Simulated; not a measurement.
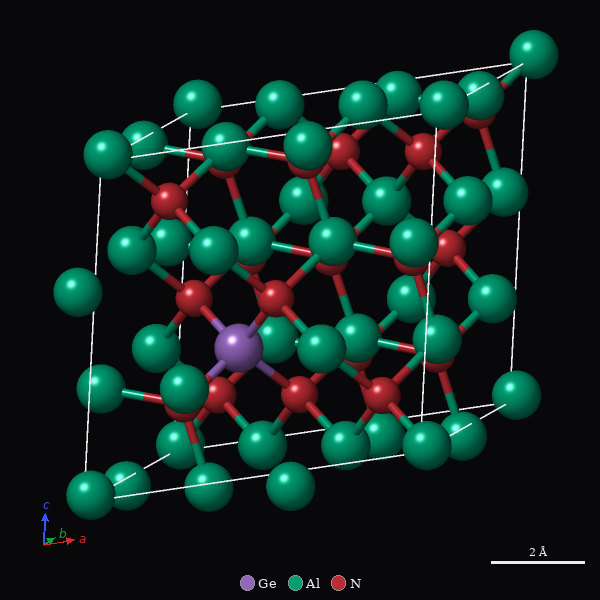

The figure gives a ball-and-stick picture of the atoms, viewed slightly off an axis. The frame is the supercell; atoms at its boundary are shown with their periodic copies. The host is AlN, in a cell of 36 sites, and the cell carries a charge of +1.

### Identify the point defect.

Germanium on an aluminium site (a substitutional impurity). It is bonded to four N in a tetrahedral arrangement at about 1.9 Å.

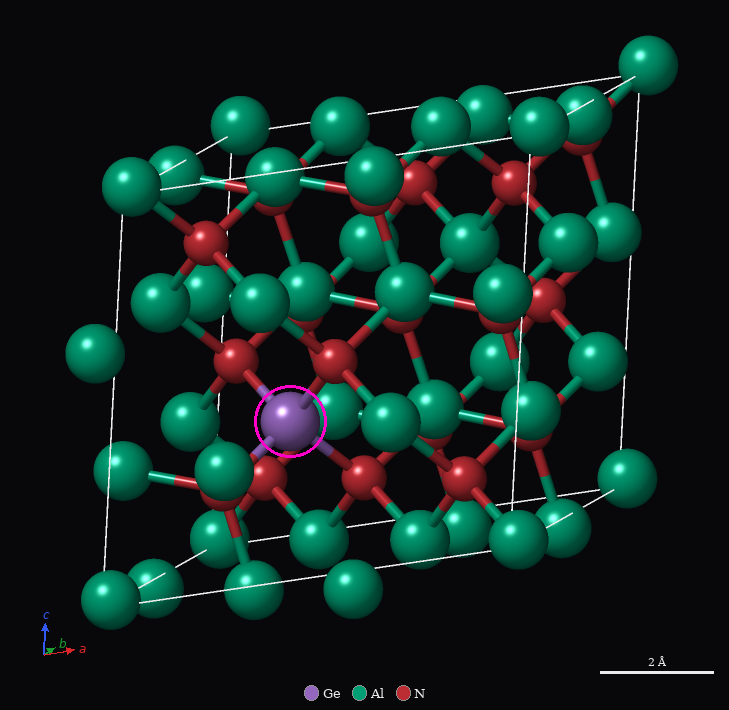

The same cell with a ring at the defect's site.

The atoms were relaxed in the host's cell with the program, DFT PBE, scalar-relativistic, plane waves, PAW.

The PBE relaxation behind this (36 atoms in its input) took 18 s on 8 threads of Arm Neoverse V1, with a peak memory of 0.79 GiB. The machine was shared, and the program was a development build.
